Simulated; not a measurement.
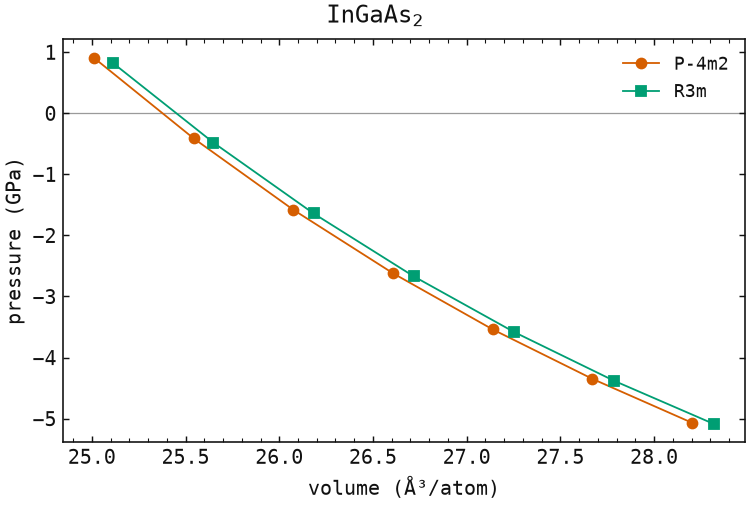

The figure shows the pressure against volume, with one curve for each structure, for InGaAs₂.

How it was computed, with an electronic-structure code: plane-wave DFT, no spin polarisation; energies at scaled volumes of the given cell, shape and fractions fixed, counted from the fit's minimum, third-order Birch-Murnaghan fit. Level: PBEsol.

```json
{"setting": "occupations", "value": "Fermi–Dirac"}
{"setting": "smearing width", "value": "0.05 eV"}
{"setting": "potentials", "value": "built-in PAW"}
{"setting": "wave cutoff", "value": "420 eV"}
{"setting": "density cutoff", "value": "1680 eV"}
```

Settings that differ: P-4m2: k mesh 6×6×5; R3m: k mesh 7×7×7.

Tabulate the plotted points.

P-4m2:
```tsv
volume (Å³/atom)	pressure (GPa)
25.01	0.91
25.54	-0.41
26.07	-1.58
26.61	-2.62
27.14	-3.54
27.67	-4.35
28.20	-5.07
```

R3m:
```tsv
volume (Å³/atom)	pressure (GPa)
25.11	0.82
25.65	-0.48
26.18	-1.64
26.72	-2.67
27.25	-3.58
27.79	-4.38
28.32	-5.09
```

Limits of the calculation: the atomic fractions, and in a volume scan the shape, are frozen while scaling, which makes layered, chain and framework solids too stiff.

Run times: of two timed runs behind this (PBEsol equation of state; inputs of 4 atoms), the shorter needed 65 s of wall time and the longer 81 s, on one thread of Intel Xeon at 2.3 GHz. The hosts were shared, so the times are rough. The program was a development build.
